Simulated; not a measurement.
Single-point calculation of MoTe2 (part 2 of 2)

The same run, continued: MoTe2 (P6₃/mmc, 6 atoms in the cell); DFT r2SCAN, scalar-relativistic, plane waves, PAW, spin-polarised; cutoff 500 eV, 6×6×2 k-mesh, Gaussian smearing of 0.05 eV, collinear spins. The structure derives from an entry of the Crystallography Open Database. It belongs to a series of runs on one base structure; here: from atoms, default search.

Geometry of the input (Å; fractional positions):
```
3.5182  0.0000  0.0000
-1.7591  3.0469  0.0000
0.0000  0.0000  13.9736
Te 0.3333  0.6667  0.6210
Te 0.6667  0.3333  0.1210
Te 0.3333  0.6667  0.8790
Te 0.6667  0.3333  0.3790
Mo 0.3333  0.6667  0.2500
Mo 0.6667  0.3333  0.7500
```

Output, continued
```
Per-site moments (μB) at R_I (Å): [(2.104140655811243e-6, 1.1202437071482176), (2.104140655859247e-6, 1.1202437071482176), (2.1041406557587866e-6, 1.1202437071482176), (2.104140655729725e-6, 1.1202437071482174), (-3.43169096099341e-6, 1.1202437071482174), (-3.43169096091601e-6, 1.1202437071482176)]
Free energy (F): -37916.225169 eV
Harris-Foulkes:  -37916.225169 eV  (|F-HF|=3.93e-10)
Internal energy: -37916.225169 eV  (E = F + TS)
E sigma→0 (E₀):  -37916.225169 eV
Fermi energy:    12.853177 eV
--- Per-component energies (eV) ---
  E_band       = -1219.369882
  E_kinetic    = 1607.056421
  E_local      = -7388.962912  (includes V_loc(G=0)·N_el)
  E_nonlocal   = -953.530492
  E_hartree    = 4136.967684
  E_xc         = -819.463691
  E_vxc        = -961.120232  (∫ρ·V_xc dr)
  E_paw        = -25182.367019  (= ΣΔE_a)
  E_vpaw       = -1857.738192  (= ΣTr[D̂ρ^β])
  E_aug_tail   = -0.000151  (compensation charges beyond the density's cutoff)
  E_vtau       = 60.989377  (kinetic-family band-sum trace: ∫τ·v_τ [+ j·A + Jᵃ·Aᵃ] dr)
  E_ewald      = -9316.622022
  E_core_change = 0.697015  (= ΣΔE_core)
  E_smearing   = -0.000000  (= −TS)
  E_closure    = -0.000000  (closes the sum)
  Σ components = -37916.225169   (vs F -37916.225169, Δ=0.00e0)
--- Forces (eV/Å), atoms counted from 1 ---
  atom   1  Te    -0.00000000     0.00000000     0.07408318
  atom   2  Te    -0.00000000     0.00000000     0.07408318
  atom   3  Te     0.00000000     0.00000000    -0.07408318
  atom   4  Te     0.00000000     0.00000000    -0.07408318
  atom   5  Mo     0.00000000     0.00000000     0.00000000
  atom   6  Mo    -0.00000000     0.00000000     0.00000000
  max |Σ_I F_I| component: 3.47e-18 eV/Å
--- Stress (GPa, compression-positive) ---
        2.476201       0.000000      -0.000000
       -0.000000       2.476201       0.000000
       -0.000000       0.000000       1.755456
  P = ⅓ Tr σ = 2.2360 GPa (22.360 kbar)
--- Band table (eV; the first three rows and the last of 28) ---
  k-point 0 ↑: bands = ["-50.4097", "-50.4097", "-25.2390", "-25.2390", "-25.2386", "-25.2386", "-25.2208", "-25.2208", "-25.2205", "-25.2205", "-25.1657", "-25.1657", "-25.1640", "-25.1640", "-25.1523", "-25.1523", "-25.1506", "-25.1506", "-25.1393", "-25.1376", "-25.1291", "-25.1275", "-23.8396", "-23.8395", "-23.6821", "-23.6821", "-23.6821", "-23.6821", "-1.2176", "-0.8851", "-0.2961", "0.2318", "6.2216", "7.5744", "9.1461", "10.4425", "10.4425", "10.4597", "10.4597", "11.2467", "11.2467", "11.2847", "11.2847", "11.3160", "11.9678", "12.3855", "15.4031", "15.4031", "15.5403", "15.5403", "15.6435", "15.6435", "15.9074", "15.9074", "18.7443", "19.1525", "20.0378", "20.6856"]
  k-point 1 ↑: bands = ["-50.4097", "-50.4097", "-25.2388", "-25.2388", "-25.2388", "-25.2388", "-25.2207", "-25.2207", "-25.2207", "-25.2207", "-25.1649", "-25.1649", "-25.1649", "-25.1649", "-25.1514", "-25.1514", "-25.1514", "-25.1514", "-25.1385", "-25.1385", "-25.1282", "-25.1282", "-23.8395", "-23.8395", "-23.6821", "-23.6821", "-23.6821", "-23.6821", "-1.0892", "-1.0892", "0.0019", "0.0019", "6.7443", "6.7443", "10.2641", "10.2641", "10.4509", "10.4509", "10.4509", "10.4509", "11.2658", "11.2658", "11.2658", "11.2658", "12.2816", "12.2816", "15.4428", "15.4428", "15.4428", "15.4428", "15.8038", "15.8038", "15.8038", "15.8038", "19.0337", "19.0337", "20.7636", "20.7636"]
  k-point 2 ↑: bands = ["-50.4071", "-50.4071", "-25.2351", "-25.2347", "-25.2325", "-25.2322", "-25.2280", "-25.2276", "-25.2149", "-25.2147", "-25.1683", "-25.1671", "-25.1664", "-25.1659", "-25.1611", "-25.1596", "-25.1529", "-25.1511", "-25.1365", "-25.1355", "-25.1257", "-25.1243", "-23.8165", "-23.8165", "-23.7214", "-23.7213", "-23.6888", "-23.6888", "-0.8106", "-0.4848", "0.0036", "0.4925", "6.6528", "7.9663", "8.9172", "9.5923", "9.6731", "10.1546", "10.7460", "10.7589", "10.7904", "10.8220", "11.0565", "11.3699", "11.9248", "12.0182", "14.3382", "14.6056", "14.6288", "14.8735", "14.8770", "15.2166", "15.5762", "15.9140", "19.3315", "20.0453", "20.4923", "20.6166"]
  k-point 13 ↓: bands = ["-50.3979", "-50.3979", "-25.2523", "-25.2523", "-25.2207", "-25.2207", "-25.2074", "-25.2074", "-25.2066", "-25.2066", "-25.1883", "-25.1883", "-25.1719", "-25.1719", "-25.1579", "-25.1579", "-25.1577", "-25.1577", "-25.1323", "-25.1323", "-25.1140", "-25.1140", "-23.8130", "-23.8130", "-23.7566", "-23.7566", "-23.7389", "-23.7389", "1.4521", "1.4521", "1.6733", "1.6733", "7.3698", "7.3698", "7.4829", "7.4829", "8.1779", "8.1779", "8.5567", "8.5567", "9.4613", "9.4613", "10.2334", "10.2334", "12.1860", "12.1860", "13.4535", "13.4535", "14.1315", "14.1315", "14.9109", "14.9109", "16.2901", "16.2901", "17.6275", "17.6275", "18.5673", "18.5673"]
--- Löwdin populations: 6 sites ---
  site symbol       q [e]    m [muB]
     0     Te     15.8848     0.0000
     1     Te     15.8848     0.0000
     2     Te     15.8848     0.0000
     3     Te     15.8848     0.0000
     4     Mo     14.0330    -0.0000
     5     Mo     14.0330    -0.0000
  spilling = 0.004290 (of n_electrons = 92.000000)
--- Occupation matrices: 2 shells (Löwdin-built; ε = 2.00e-2, provisional) ---
  Mo4 d_4D: site group D3h (-6m2)
  Mo4 d_4D up     Tr n = 2.7557  λ = 0.537 0.537 0.554 0.554 0.573  [5× z2 0.20 E''(0.40)]
  Mo4 d_4D dn     Tr n = 2.7557  λ = 0.537 0.537 0.554 0.554 0.573  [5× z2 0.20 E''(0.40)]
  Mo5 d_4D: site group D3h (-6m2)
  Mo5 d_4D up     Tr n = 2.7557  λ = 0.537 0.537 0.554 0.554 0.573  [5× z2 0.20 E''(0.40)]
  Mo5 d_4D dn     Tr n = 2.7557  λ = 0.537 0.537 0.554 0.554 0.573  [5× z2 0.20 E''(0.40)]
  Tr n, λ and their labels are of the run-group-symmetrised matrices; stabiliser: 48 of 48 elements of G0×{1,Θ} (closed), max defect 7.9e-6 at τ = 4.2e-3
```

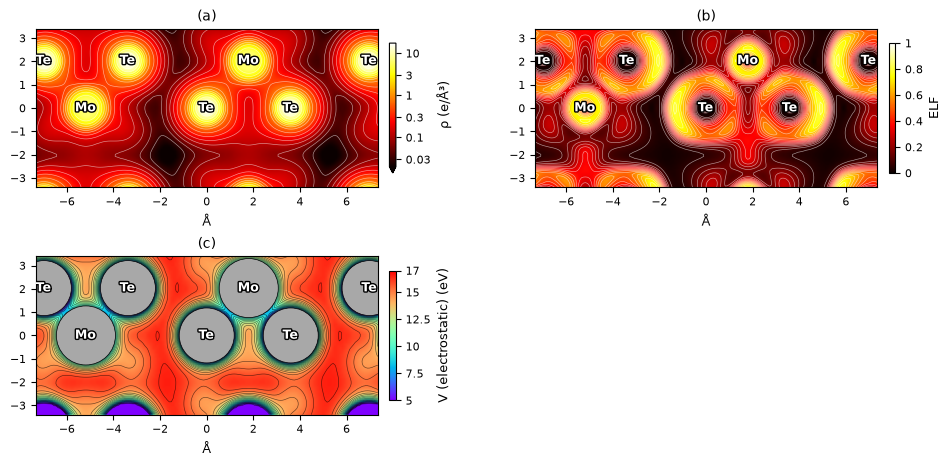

Figure 1. (a) valence electron density; (b) ELF; (c) electrostatic potential energy of an electron on the (110) plane of the conventional cell. Grey discs, where drawn, cover atomic cores. The section cuts through Te and Mo sites. Te–Mo (2.72 Å): the density is about 0.46 e/Å³ at the midpoint; the ELF is about 0.55 at the midpoint. Away from the nuclei the density in this plane falls to 0.02 e/Å³ at its lowest. The strong features right at Mo lie inside the PAW spheres (semicore, d or f shells) and say nothing about bonding. Outside the cores the potential energy rises away from the atoms and is highest about 2.6 Å from the nearest atoms; outside the discs it spans about 11 eV, and its zero is arbitrary. The plotted fields are those of the smooth pseudo-waves, so they aren't physical inside the PAW spheres.

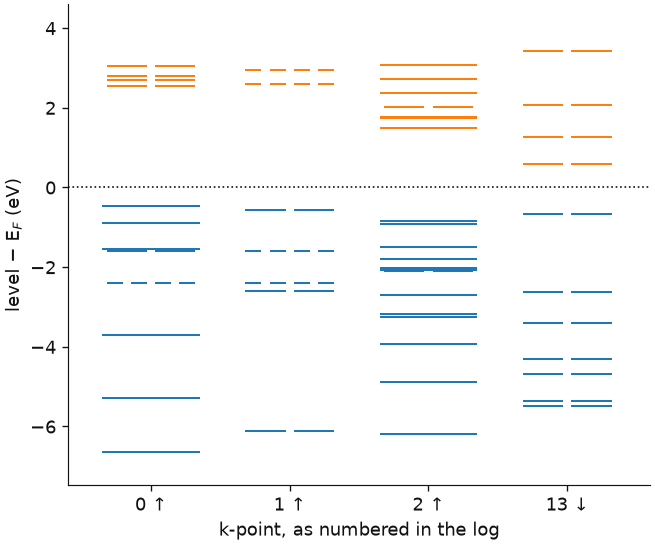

Figure 2. Kohn–Sham levels near the Fermi level (dotted) at the few k-points that the log prints; levels within 0.02 eV of each other stand side by side. Among these points the highest filled and lowest empty levels are 1.07 eV apart; the gap on the full mesh, 0.94 eV, has an edge at a point that isn't printed.

Results in brief

```json
{"quantity": "outcome", "value": "converged"}
{"quantity": "space group (tolerance 0.01 Å)", "value": "P6₃/mmc (194)"}
{"quantity": "electrons treated", "value": "92"}
{"quantity": "free energy", "value": "−37916.2252 eV"}
{"quantity": "Fermi energy", "value": "12.853 eV"}
{"quantity": "gap on the k-point mesh", "value": "0.94 eV"}
{"quantity": "net moment of the cell", "value": "0.00 μB"}
{"quantity": "integrated absolute moment", "value": "0.00 μB"}
{"quantity": "pressure", "value": "2.24 GPa"}
{"quantity": "largest force (length of the vector)", "value": "0.074 eV/Å"}
{"quantity": "wall time", "value": "8.3 s (CPU time 60 s)"}
{"quantity": "peak memory", "value": "1.2 GiB"}
```

The program warns: starting moments were lost or changed; no lower state was ruled out.

Hardware used: 8 threads of Arm Neoverse V2. The host was shared, and the program was a development build.
